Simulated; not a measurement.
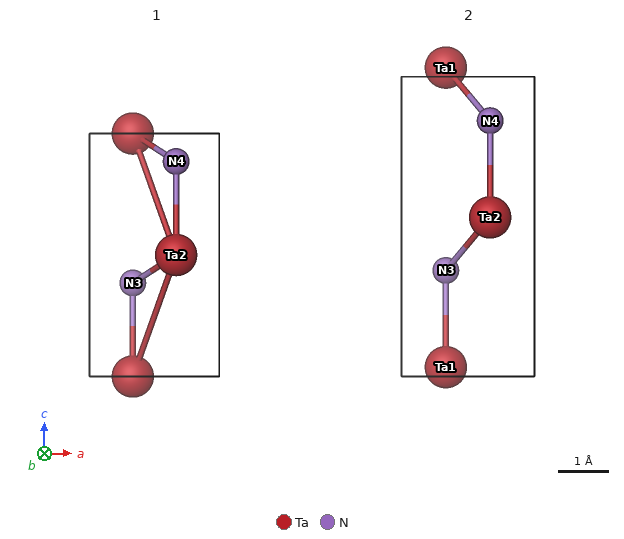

Two geometries of solid TaN (set up in P6_3mc) (coarse preliminary run), drawn at one scale. One is the start of a relaxation, the other its converged end. A ball-and-stick model of the cell of the calculation, seen along the b axis.

Method: DFT PBE+D3(BJ), scalar-relativistic, plane waves, PAW. (plane-wave cutoff 420 eV; k-point mesh 6 × 6 × 4; occupations gaussian; smearing width 0.1 eV; no spin polarisation; cell and atoms relaxed; force threshold 0.05 eV/Å; at most 80 steps)

**Which geometry has the lower energy?**

Structure 2 is the relaxed one. The largest moves relative to the cell, 0.19 Å, are those of Ta1, Ta2, N3 and N4. Ta1 goes along +c. Largest moves by element: Ta 0.19 Å, N 0.19 Å. The drawn cell changes as follows: a = b 3.050 → 3.122 Å (+2.4 %), c 4.940 → 6.092 Å (+23.3 %); the volume changes by +29.2 %. Near-neighbour distances that change, for instance: Ta1–Ta2 3.033 → 3.539 Å, Ta1–N4 1.850 → 2.101 Å, Ta1–Ta1 3.050 → 3.122 Å, Ta1–N3 1.902 → 1.967 Å. Bond angles that change, for instance: Ta2–N3–Ta2 111.0° → 96.0°, Ta1–N3–Ta2 107.9° → 120.9°. The space group stays P6_3mc (No. 186). The energy falls by 1281 meV per atom in 10 accepted moves (12 points after the start). The largest force component goes from 2.2 to 0.00029 eV/Å. The pressure goes from 129.26 to 0.10 GPa. At 2 points the geometry stayed and the basis and grid were re-selected for the new cell (energy shift of 45.5 meV per atom at most each time).

Cost: a run of the PBE+D3(BJ) cell relaxation behind this (4 atoms in its input) took 14 s of wall time on 4 threads of Intel Xeon at 2.7 GHz, with a peak memory of 0.41 GiB. Command: `dft run input.yaml --threads 4 --pin off --max-ram 10240MiB --backend cpu --events-out ev --progress --plain --runs-dir out`. The host was shared, so the time is rough. The program was a development build.
